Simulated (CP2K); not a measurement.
# GaAs (F-43m) in CP2K: notebook, part 2 of 2

CP2K 2026.2. The steps go on from the part before.

**7. Single point, PBEsol, 22.48 Å³/atom (strain 3 of -0.005)**

gaas_elastic.inp

```
&GLOBAL
  PROJECT gaas_elastic
  RUN_TYPE ENERGY_FORCE
  PRINT_LEVEL LOW
&END GLOBAL
&FORCE_EVAL
  METHOD QS
  STRESS_TENSOR ANALYTICAL
  &DFT
    BASIS_SET_FILE_NAME BASIS_MOLOPT_UZH
    POTENTIAL_FILE_NAME POTENTIAL_UZH
    WFN_RESTART_FILE_NAME previous-RESTART.kp
    &MGRID
      CUTOFF 450
      REL_CUTOFF 60
      NGRIDS 5
    &END MGRID
    &QS
      METHOD GPW
      EPS_DEFAULT 1.0E-10
    &END QS
    &KPOINTS
      SCHEME MONKHORST-PACK 6 6 6
      GAMMA_CENTERED T
      SYMMETRY T
      SYMMETRY_BACKEND SPGLIB
    &END KPOINTS
    &SCF
      SCF_GUESS RESTART
      EPS_SCF 1.0E-6
      MAX_SCF 100
      ADDED_MOS 10
      CHOLESKY OFF
      EPS_EIGVAL 1.0E-7
      &DIAGONALIZATION ON
        ALGORITHM STANDARD
      &END DIAGONALIZATION
      &MIXING ON
        METHOD BROYDEN_MIXING
        ALPHA 0.4
        BETA 1.5
        NBUFFER 8
      &END MIXING
      &SMEAR ON
        METHOD FERMI_DIRAC
        ELECTRONIC_TEMPERATURE [K] 580.226
      &END SMEAR
    &END SCF
    &XC
      &XC_FUNCTIONAL
        &GGA_X_PBE_SOL
        &END GGA_X_PBE_SOL
        &GGA_C_PBE_SOL
        &END GGA_C_PBE_SOL
      &END XC_FUNCTIONAL
    &END XC
    &PRINT
      &KPOINTS ON
      &END KPOINTS
      &MULLIKEN ON
      &END MULLIKEN
      &MO ON
        ENERGIES T
        OCCUPATION_NUMBERS T
        &EACH
          QS_SCF 0
        &END EACH
        ADD_LAST NUMERIC
      &END MO
    &END PRINT
  &END DFT
  &SUBSYS
    &CELL
      A 3.9977696088 0.0000000000 0.0000000000
      B 1.9988848044 3.4621700397 0.0000000000
      C 1.9988848044 1.1540566799 3.2478443908
      PERIODIC XYZ
    &END CELL
    &COORD
      SCALED
      As  0.7500000000 0.7500000000 0.7500000000
      Ga  0.0000000000 0.0000000000 0.0000000000
    &END COORD
    &KIND As
      BASIS_SET TZVP-MOLOPT-PBE-GTH-q5
      POTENTIAL GTH-PBE-q5
    &END KIND
    &KIND Ga
      BASIS_SET TZVP-MOLOPT-PBE-GTH-q13
      POTENTIAL GTH-PBE-q13
    &END KIND
    &PRINT
      &ATOMIC_COORDINATES ON
      &END ATOMIC_COORDINATES
      &CELL ON
      &END CELL
    &END PRINT
  &END SUBSYS
  &PRINT
    &FORCES ON
    &END FORCES
    &STRESS_TENSOR ON
    &END STRESS_TENSOR
  &END PRINT
&END FORCE_EVAL
```

Command:

```
$ OMP_NUM_THREADS=1 cp2k.psmp -i gaas_elastic.inp -o gaas_elastic.out
```

It took 39 s on 1 thread of AMD EPYC 7R43 (Zen 3), shared host; peak memory 0.34 GiB.

The run converged. Its results:

```
Free energy            : -2197.4157 eV
Pressure               : 2.1 GPa
Largest force          : 0.050 eV/Å
Band gap on the k mesh : 0.40 eV, direct
Mulliken charges       : As +0.41; Ga -0.41 e
```

Caveat: Mulliken charges move with the basis; the potentials were made for another functional, which shifts forces and pressure; the basis of atomic orbitals isn't converged, which shifts pressures, moduli and gaps.

**8. Single point, PBEsol, 22.59 Å³/atom (strain 4 of 0.005)**

gaas_elastic.inp: that of step 7 with these lines changed.

```diff
@@ -74,4 +74,4 @@
       A 3.9977696088 0.0000000000 0.0000000000
-      B 1.9988848044 3.4621700397 0.0000000000
-      C 1.9988848044 1.1540566799 3.2478443908
+      B 1.9988848044 3.4621808590 0.0000000000
+      C 1.9988848044 1.1703810614 3.2641346155
       PERIODIC XYZ
```

Command:

```
$ OMP_NUM_THREADS=1 cp2k.psmp -i gaas_elastic.inp -o gaas_elastic.out
```

Wall time 43 s (1 thread of AMD EPYC 7R43 (Zen 3), shared host); peak memory 0.35 GiB.

Results (log left out):

| Property | Result |
| --- | --- |
| Free energy | -2197.4185 eV |
| Pressure | 1.7 GPa |
| Largest force | 0.024 eV/Å |
| Band gap on the k mesh | 0.36 eV, direct |
| Mulliken charges | As +0.40; Ga -0.40 e |

Caveat: Mulliken charges move with the basis; the potentials were made for another functional, which shifts forces and pressure; the basis of atomic orbitals isn't converged, which shifts pressures, moduli and gaps.

**9. Single point, PBEsol, 22.59 Å³/atom (strain 4 of -0.005)**

gaas_elastic.inp: that of step 8 with these lines changed.

```diff
@@ -75,3 +75,3 @@
       B 1.9988848044 3.4621808590 0.0000000000
-      C 1.9988848044 1.1703810614 3.2641346155
+      C 1.9988848044 1.1377395113 3.2641346155
       PERIODIC XYZ
```

Potentials or basis: POTENTIAL_UZH As GTH-PBE-q5, Ga GTH-PBE-q13; TZVP-MOLOPT-PBE-GTH basis.

Command:

```
$ OMP_NUM_THREADS=1 cp2k.psmp -i gaas_elastic.inp -o gaas_elastic.out
```

Run time: 39 s. Hardware: 1 thread of AMD EPYC 7R43 (Zen 3), shared host; peak memory 0.35 GiB.

It converged, with:

```yaml
Free_energy: -2197.4185 eV
Pressure: 1.7 GPa
Largest_force: 0.024 eV/Å
Band_gap_on_the_k_mesh: 0.36 eV, direct
Mulliken_charges: As +0.40; Ga -0.40 e
```

Caveat: Mulliken charges move with the basis; the potentials were made for another functional, which shifts forces and pressure; the basis of atomic orbitals isn't converged, which shifts pressures, moduli and gaps.

**10. Single point, PBEsol, 22.59 Å³/atom (strain 5 of 0.005)**

gaas_elastic.inp: that of step 9 with these lines changed.

```diff
@@ -73,5 +73,5 @@
     &CELL
-      A 3.9977696088 0.0000000000 0.0000000000
-      B 1.9988848044 3.4621808590 0.0000000000
-      C 1.9988848044 1.1377395113 3.2641346155
+      A 3.9977821018 0.0000000000 0.0000000000
+      B 1.9988910509 3.4621700397 0.0000000000
+      C 2.0152118259 1.1540566799 3.2641346155
       PERIODIC XYZ
```

Command:

```
$ OMP_NUM_THREADS=1 cp2k.psmp -i gaas_elastic.inp -o gaas_elastic.out
```

Run time: 43 s. Hardware: 1 thread of AMD EPYC 7R43 (Zen 3), shared host; peak memory 0.36 GiB.

It converged, with:

* Free energy: -2197.4185 eV
* Pressure: 1.7 GPa
* Largest force: 0.025 eV/Å
* Band gap on the k mesh: 0.36 eV, direct
* Mulliken charges: As +0.40; Ga -0.40 e

Caveat: Mulliken charges move with the basis; the potentials were made for another functional, which shifts forces and pressure; the basis of atomic orbitals isn't converged, which shifts pressures, moduli and gaps.

**11. Single point, PBEsol, 22.59 Å³/atom (strain 5 of -0.005)**

gaas_elastic.inp: that of step 10 with these lines changed.

```diff
@@ -75,3 +75,3 @@
       B 1.9988910509 3.4621700397 0.0000000000
-      C 2.0152118259 1.1540566799 3.2641346155
+      C 1.9825702759 1.1540566799 3.2641346155
       PERIODIC XYZ
```

Command:

```
$ OMP_NUM_THREADS=1 cp2k.psmp -i gaas_elastic.inp -o gaas_elastic.out
```

Wall time 40 s (1 thread of AMD EPYC 7R43 (Zen 3), shared host); peak memory 0.36 GiB.

Results (log left out):

- Free energy: -2197.4185 eV
- Pressure: 1.7 GPa
- Largest force: 0.024 eV/Å
- Band gap on the k mesh: 0.36 eV, direct
- Mulliken charges: As +0.40; Ga -0.40 e

Caveat: Mulliken charges move with the basis; the potentials were made for another functional, which shifts forces and pressure; the basis of atomic orbitals isn't converged, which shifts pressures, moduli and gaps.

**12. Single point, PBEsol, 22.59 Å³/atom (strain 6 of 0.005)**

gaas_elastic.inp: that of step 11 with these lines changed.

```diff
@@ -74,4 +74,4 @@
       A 3.9977821018 0.0000000000 0.0000000000
-      B 1.9988910509 3.4621700397 0.0000000000
-      C 1.9825702759 1.1540566799 3.2641346155
+      B 2.0162018470 3.4621375820 0.0000000000
+      C 2.0046613163 1.1540458607 3.2641652169
       PERIODIC XYZ
```

Potentials or basis: POTENTIAL_UZH As GTH-PBE-q5, Ga GTH-PBE-q13; TZVP-MOLOPT-PBE-GTH basis.

Command:

```
$ OMP_NUM_THREADS=1 cp2k.psmp -i gaas_elastic.inp -o gaas_elastic.out
```

Run time: 51 s. Hardware: 1 thread of AMD EPYC 7R43 (Zen 3), shared host; peak memory 0.36 GiB.

The run converged. Its results:

```yaml
Free_energy: -2197.4184 eV
Pressure: 1.7 GPa
Largest_force: 0.035 eV/Å
Band_gap_on_the_k_mesh: 0.36 eV, direct
Mulliken_charges: As +0.40; Ga -0.40 e
```

Caveat: Mulliken charges move with the basis; the potentials were made for another functional, which shifts forces and pressure; the basis of atomic orbitals isn't converged, which shifts pressures, moduli and gaps.

**13. Single point, PBEsol, 22.59 Å³/atom (strain 6 of -0.005)**

gaas_elastic.inp: that of step 12 with these lines changed.

```diff
@@ -74,4 +74,4 @@
       A 3.9977821018 0.0000000000 0.0000000000
-      B 2.0162018470 3.4621375820 0.0000000000
-      C 2.0046613163 1.1540458607 3.2641652169
+      B 1.9815802548 3.4621375820 0.0000000000
+      C 1.9931207855 1.1540458607 3.2641652169
       PERIODIC XYZ
```

Command:

```
$ OMP_NUM_THREADS=1 cp2k.psmp -i gaas_elastic.inp -o gaas_elastic.out
```

Run time: 43 s. Hardware: 1 thread of AMD EPYC 7R43 (Zen 3), shared host; peak memory 0.36 GiB.

Results (log left out):

```
Free energy            : -2197.4184 eV
Pressure               : 1.7 GPa
Largest force          : 0.034 eV/Å
Band gap on the k mesh : 0.36 eV, direct
Mulliken charges       : As +0.40; Ga -0.40 e
```

Caveat: Mulliken charges move with the basis; the potentials were made for another functional, which shifts forces and pressure; the basis of atomic orbitals isn't converged, which shifts pressures, moduli and gaps.

**14. Elastic constants, PBEsol, 22.59 Å³/atom**

This step only gathers the single runs of the series.

Results (log left out):

```
Clamped-ion elastic constants C11, C12, C44 : 114, 54, 77 GPa
Voigt bulk modulus                          : 74 GPa
```

Caveat: the ions weren't relaxed under strain, which makes shear constants too stiff where sites are free; the potentials were made for another functional, which shifts forces and pressure; the basis of atomic orbitals isn't converged, which shifts pressures, moduli and gaps.

**15. Band structure, PBE**

gaas_bands.inp

```
&GLOBAL
  PROJECT gaas_bands
  RUN_TYPE ENERGY_FORCE
  PRINT_LEVEL LOW
&END GLOBAL
&FORCE_EVAL
  METHOD QS
  STRESS_TENSOR ANALYTICAL
  &DFT
    BASIS_SET_FILE_NAME BASIS_MOLOPT
    POTENTIAL_FILE_NAME GTH_POTENTIALS
    &MGRID
      CUTOFF 450
      REL_CUTOFF 60
      NGRIDS 5
    &END MGRID
    &QS
      METHOD GPW
      EPS_DEFAULT 1.0E-9
    &END QS
    &KPOINTS
      SCHEME MONKHORST-PACK 8 8 8
      GAMMA_CENTERED T
      SYMMETRY T
      SYMMETRY_BACKEND SPGLIB
    &END KPOINTS
    &SCF
      SCF_GUESS ATOMIC
      EPS_SCF 1.0E-6
      MAX_SCF 100
      ADDED_MOS 10
      CHOLESKY OFF
      EPS_EIGVAL 1.0E-7
      &DIAGONALIZATION ON
        ALGORITHM STANDARD
      &END DIAGONALIZATION
      &MIXING ON
        METHOD BROYDEN_MIXING
        ALPHA 0.4
        BETA 1.5
        NBUFFER 8
      &END MIXING
      &SMEAR ON
        METHOD FERMI_DIRAC
        ELECTRONIC_TEMPERATURE [K] 580.226
      &END SMEAR
    &END SCF
    &XC
      &XC_FUNCTIONAL
        &GGA_X_PBE
        &END GGA_X_PBE
        &GGA_C_PBE
        &END GGA_C_PBE
      &END XC_FUNCTIONAL
    &END XC
    &PRINT
      &KPOINTS ON
      &END KPOINTS
      &MULLIKEN ON
      &END MULLIKEN
      &MO ON
        ENERGIES T
        OCCUPATION_NUMBERS T
        &EACH
          QS_SCF 0
        &END EACH
        ADD_LAST NUMERIC
      &END MO
      &BAND_STRUCTURE
        FILE_NAME bands.bs
        ADDED_MOS 6
        &KPOINT_SET
          UNITS B_VECTOR
          NPOINTS 10
          SPECIAL_POINT GAMMA 0.00000000 0.00000000 0.00000000
          SPECIAL_POINT X 0.50000000 0.00000000 0.50000000
          SPECIAL_POINT W 0.50000000 0.25000000 0.75000000
          SPECIAL_POINT K 0.37500000 0.37500000 0.75000000
          SPECIAL_POINT GAMMA 0.00000000 0.00000000 0.00000000
          SPECIAL_POINT L 0.50000000 0.50000000 0.50000000
          SPECIAL_POINT U 0.62500000 0.25000000 0.62500000
          SPECIAL_POINT W 0.50000000 0.25000000 0.75000000
          SPECIAL_POINT L 0.50000000 0.50000000 0.50000000
          SPECIAL_POINT K 0.37500000 0.37500000 0.75000000
        &END KPOINT_SET
        &KPOINT_SET
          UNITS B_VECTOR
          NPOINTS 10
          SPECIAL_POINT U 0.62500000 0.25000000 0.62500000
          SPECIAL_POINT X 0.50000000 0.00000000 0.50000000
        &END KPOINT_SET
      &END BAND_STRUCTURE
    &END PRINT
  &END DFT
  &SUBSYS
    &CELL
      A 3.9977696088 0.0000000000 0.0000000000
      B 1.9988848044 3.4621700397 0.0000000000
      C 1.9988848044 1.1540566799 3.2641652169
      PERIODIC XYZ
    &END CELL
    &COORD
      SCALED
      As  0.7500000000 0.7500000000 0.7500000000
      Ga  0.0000000000 0.0000000000 0.0000000000
    &END COORD
    &KIND As
      BASIS_SET DZVP-MOLOPT-SR-GTH-q5
      POTENTIAL GTH-PBE-q5
    &END KIND
    &KIND Ga
      BASIS_SET DZVP-MOLOPT-SR-GTH-q13
      POTENTIAL GTH-PBE-q13
    &END KIND
    &PRINT
      &ATOMIC_COORDINATES ON
      &END ATOMIC_COORDINATES
      &CELL ON
      &END CELL
      &SYMMETRY ON
      &END SYMMETRY
    &END PRINT
  &END SUBSYS
  &PRINT
    &FORCES ON
    &END FORCES
    &STRESS_TENSOR ON
    &END STRESS_TENSOR
  &END PRINT
&END FORCE_EVAL
```

Potentials or basis: GTH_POTENTIALS As GTH-PBE-q5, Ga GTH-PBE-q13; DZVP-MOLOPT-SR-GTH basis.

Command:

```
$ OMP_NUM_THREADS=1 cp2k.psmp -i gaas_bands.inp -o gaas_bands.out
```

gaas_bands.out:

```text

 CP2K| version string:                                       CP2K version 2026.2
 CP2K| Input file name                                            gaas_bands.inp

 GLOBAL| Force Environment number                                              1
 GLOBAL| Basis set file name                                        BASIS_MOLOPT
 GLOBAL| Potential file name                                      GTH_POTENTIALS
 GLOBAL| MM Potential file name                                     MM_POTENTIAL
 GLOBAL| Coordinate file name                                      __STD_INPUT__
 GLOBAL| Method name                                                        CP2K
 GLOBAL| Project name                                                 gaas_bands
 GLOBAL| Run type                                                   ENERGY_FORCE
 GLOBAL| FFT library                                                       FFTW3
[... 8 lines left out ...]
 GLOBAL| CPU model name                                                  UNKNOWN

 CELL| Volume [angstrom^3]:                                            45.179174
 CELL| Vector a [angstrom]:       3.998     0.000     0.000   |a| =     3.997770
 CELL| Vector b [angstrom]:       1.999     3.462     0.000   |b| =     3.997770
 CELL| Vector c [angstrom]:       1.999     1.154     3.264   |c| =     3.997770
 CELL| Angle (b,c), alpha [degree]:                                    60.000000
 CELL| Angle (a,c), beta  [degree]:                                    60.000000
 CELL| Angle (a,b), gamma [degree]:                                    60.000000
 CELL| Numerically orthorhombic:                                              NO
 CELL| Periodicity                                                           XYZ

[... 528 lines left out ...]
 KPOINTS| Number of k-point sets                                               2
 KPOINTS| Number of added MOs/bands                                            6
 KPOINTS| Number of k-points in set    1                                      91
 KPOINTS| In units of b-vector [2pi/Bohr]
 KPOINTS| Special point     1       GAMMA     0.000000     0.000000     0.000000
 KPOINTS| Special point     2           X     0.500000     0.000000     0.500000
 KPOINTS| Special point     3           W     0.500000     0.250000     0.750000
 KPOINTS| Special point     4           K     0.375000     0.375000     0.750000
 KPOINTS| Special point     5       GAMMA     0.000000     0.000000     0.000000
 KPOINTS| Special point     6           L     0.500000     0.500000     0.500000
 KPOINTS| Special point     7           U     0.625000     0.250000     0.625000
 KPOINTS| Special point     8           W     0.500000     0.250000     0.750000
 KPOINTS| Special point     9           L     0.500000     0.500000     0.500000
 KPOINTS| Special point    10           K     0.375000     0.375000     0.750000
 KPOINTS| Number of k-points in set    2                                      11
 KPOINTS| In units of b-vector [2pi/Bohr]
 KPOINTS| Special point     1           U     0.625000     0.250000     0.625000
 KPOINTS| Special point     2           X     0.500000     0.000000     0.500000

 ENERGY| Total FORCE_EVAL ( QS ) energy [hartree]            -80.923271807545532

 FORCES| Atomic forces [hartree/bohr]
 FORCES|   Atom     x               y               z               |f|
 FORCES|      1 -5.43085633E-05 -3.13685651E-05 -2.21022432E-05   6.64974893E-05
 FORCES|      2 -4.00501243E-05 -2.31094306E-05 -1.64192570E-05   4.90678126E-05
 FORCES| Sum    -9.43586876E-05 -5.44779957E-05 -3.85215002E-05
 FORCES| Total atomic force                                       1.15565219E-04

 STRESS| Analytical stress tensor [bar]
 STRESS|                        x                   y                   z
 STRESS|      x        4.26865466376E+04   5.36610148586E+02   3.79175446210E+02
 STRESS|      y        5.36610148586E+02   4.20671895710E+04   2.19175469054E+02
 STRESS|      z        3.79175446210E+02   2.19175469054E+02   4.19123782389E+04
 STRESS| 1/3 Trace                                             4.22220381492E+04
 STRESS| Determinant                                           7.52421071793E+13

 STRESS| Eigenvectors and eigenvalues of the analytical stress tensor [bar]
 STRESS|                        1                   2                   3
 STRESS| Eigenvalues   4.17572206694E+04   4.17576408696E+04   4.31512529085E+04
 STRESS|      x          -0.309565751723     -0.487436864980      0.816440045575
 STRESS|      y           0.844679947921      0.253339588540      0.471523953219
 STRESS|      z          -0.436674742733      0.835598202210      0.333302885558
```

Run time: 25 s. Hardware: 1 thread of Arm Neoverse V1, shared host; peak memory 0.28 GiB.

What came out:

| Property | Result |
| --- | --- |
| Free energy | -2202.0342 eV |
| Pressure | 4.2 GPa |
| Band gap on the k mesh | 0.50 eV, direct |
| Band gap along the path | 0.50 eV, direct |
| Mulliken charges | As -0.20; Ga +0.20 e |

Levels at the corners of the path, in eV from the valence-band top:
| point | band 7 | band 8 | band 9 | band 10 | band 11 | band 12 |
| --- | --- | --- | --- | --- | --- | --- |
| Γ | 0.00 | 0.00 | 0.00 | 0.50 | 3.77 | 3.77 |
| X | -6.85 | -2.70 | -2.70 | 1.56 | 1.68 | 10.45 |
| W | -6.67 | -3.55 | -3.37 | 4.67 | 4.84 | 5.61 |
| K | -6.66 | -3.88 | -2.28 | 2.01 | 4.74 | 8.29 |
| Γ | 0.00 | 0.00 | 0.00 | 0.50 | 3.77 | 3.77 |
| L | -6.66 | -1.15 | -1.15 | 1.01 | 4.75 | 4.75 |
| U | -6.66 | -3.88 | -2.28 | 2.01 | 4.74 | 8.29 |
| W | -6.67 | -3.55 | -3.37 | 4.67 | 4.84 | 5.61 |
| L | -6.66 | -1.15 | -1.15 | 1.01 | 4.75 | 4.75 |
| K | -6.66 | -3.88 | -2.28 | 2.01 | 4.74 | 8.29 |
| U | -6.66 | -3.88 | -2.28 | 2.01 | 4.74 | 8.29 |
| X | -6.85 | -2.70 | -2.70 | 1.56 | 1.68 | 10.45 |

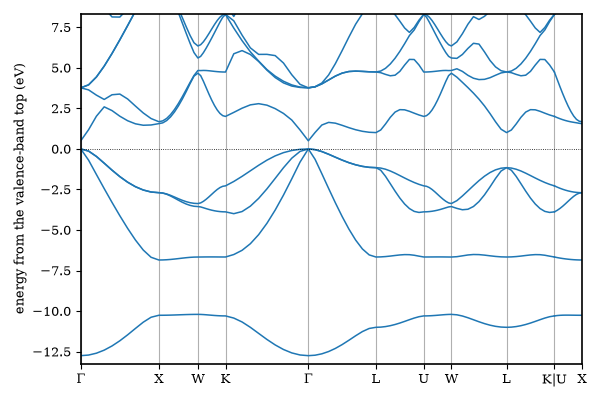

Bands along the path. Deeper bands lie below the picture.

Caveat: Mulliken charges move with the basis; the basis of atomic orbitals isn't converged, which shifts pressures, moduli and gaps; the real-space grid breaks the cell's symmetry a little.

**16. Comparison with measurements**

Step 15. A measured gap of GaAs is 1.418 eV (direct; 300 K; “Evidence of valence band perturbations in GaAsN/GaAs(001): A combined variable-angle spectroscopic ellipsometry and modulated photoreflectance investigation”, 2008, arxiv:0805.2212); the calculated 0.50 eV misses it by -0.92 eV. 3 values of this kind are on record (1.412 to 1.51 eV); this one was drawn at random among those near their median, those with a stated uncertainty first. Spin-orbit coupling on As, Ga is left out. The value is that of PBE in an atomic basis (GTH_POTENTIALS As GTH-PBE-q5, Ga GTH-PBE-q13; DZVP-MOLOPT-SR-GTH basis), whose error adds to the functional's,, without temperature or zero-point motion. Semilocal functionals fall short of measured gaps as a rule.
